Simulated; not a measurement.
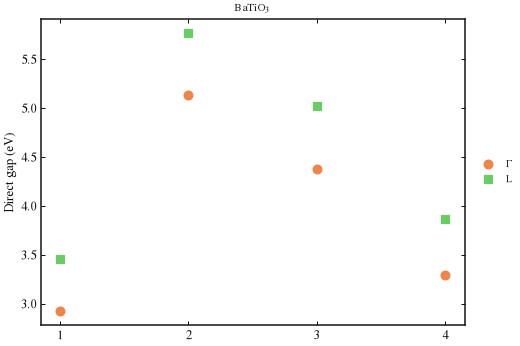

Direct gap at each named k point, by several methods on one cell of BaTiO₃, space group R3m (No. 160), 5 atoms in the primitive cell, relaxed with r2SCAN; a = 5.680 Å, c = 6.994 Å (hexagonal axes). All runs are without spin-orbit coupling and carry no moments. The names follow the standardised cell of this lattice; in reduced coordinates of the cell that was run, L is (0.5, 0, 0). The smallest gap is indirect or lies off these points.

Question: Which column is which method? They are HSE06, PBE0, PBE and r2SCAN.

Answer: 1 is PBE; 2 is PBE0; 3 is HSE06; 4 is r2SCAN.

| method | program | Γ (eV) | L (eV) |
| --- | --- | --- | --- |
| PBE | unnamed code | 2.92 | 3.46 |
| r2SCAN | unnamed code | 3.29 | 3.86 |
| HSE06 | unnamed code | 4.38 | 5.02 |
| PBE0 | unnamed code | 5.13 | 5.77 |

Question: Does PBE0 open these direct gaps by one amount over PBE?

Answer: The shifts are +2.21 eV at Γ and +2.31 eV at L: a spread of 0.10 eV on a mean of 2.26 eV, so one shift describes them well.

Settings. PBE: built-in PAW set, 6×6×6 k mesh, 420 eV cutoff, Fermi-Dirac smearing of 0.02 eV. r2SCAN: built-in PAW set, 6×6×6 k mesh, 500 eV cutoff, fixed occupations. HSE06: built-in PAW set, 4×4×4 k mesh, 420 eV cutoff, fixed occupations. PBE0: built-in PAW set, 4×4×4 k mesh, 420 eV cutoff, fixed occupations.

These are four of the 7 methods that were run on this cell. r2SCAN, HSE06 and PBE0: the PAW data sets were made with another functional. LDA, GGA and most meta-GGA functionals understate gaps. Over all k points computed the smallest gap is 2.51 eV in PBE, 2.87 eV in r2SCAN, 3.96 eV in HSE06 and 4.71 eV in PBE0.

Wall time of the runs with 5 atoms in the input: PBE single point, 2.3 s; r2SCAN single point, 4.5 s; PBE0 single point, 41 s; HSE06 single point, 50 s. They ran on 4 threads of Arm Neoverse V1 or Arm Neoverse V2. Launch command of the longest: `dft run input.yaml --threads 4 --pin off --max-ram 5529MiB --backend cpu --events-out ev --progress --plain --runs-dir out`. Each time covers all that its run computed. The hosts were shared, and the program was a development build.
